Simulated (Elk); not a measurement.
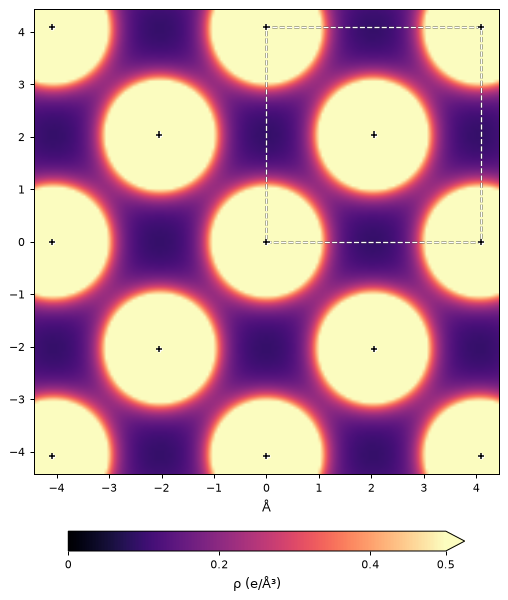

The electron density on a plane through atoms (crosses mark nuclei in the plane).

Computed with Kohn-Sham DFT of a periodic cell, PBE, APW+lo converged (Elk 11.2.3 (patched build)).

Candidates:
A. Ag, a = 4.09 Å, b = 4.09 Å, c = 4.09 Å, α = 90.00°, β = 90.00°, γ = 90.00°. Space group Fm-3m.
B. Sc, a = 3.31 Å, b = 3.31 Å, c = 5.27 Å, α = 90.00°, β = 90.00°, γ = 120.00°. Space group P6₃/mmc.
C. HBr, a = 5.76 Å, b = 5.76 Å, c = 5.76 Å, α = 90.00°, β = 90.00°, γ = 90.00°. Space group Fm-3m.

> Which system is this?

Candidate A: Ag on the (010) plane of the conventional cell, which holds Ag. Ag–Ag (2.89 Å): ρ at the midpoint is about 0.21 e/Å³.

Cost: 3 timed runs behind this (PBE single point) took 13 to 84 s of wall time each, on 4 threads of Arm Neoverse V1 or Arm Neoverse V2. Launch command: `OMP_NUM_THREADS=4 elk`. The hosts were shared with other jobs.
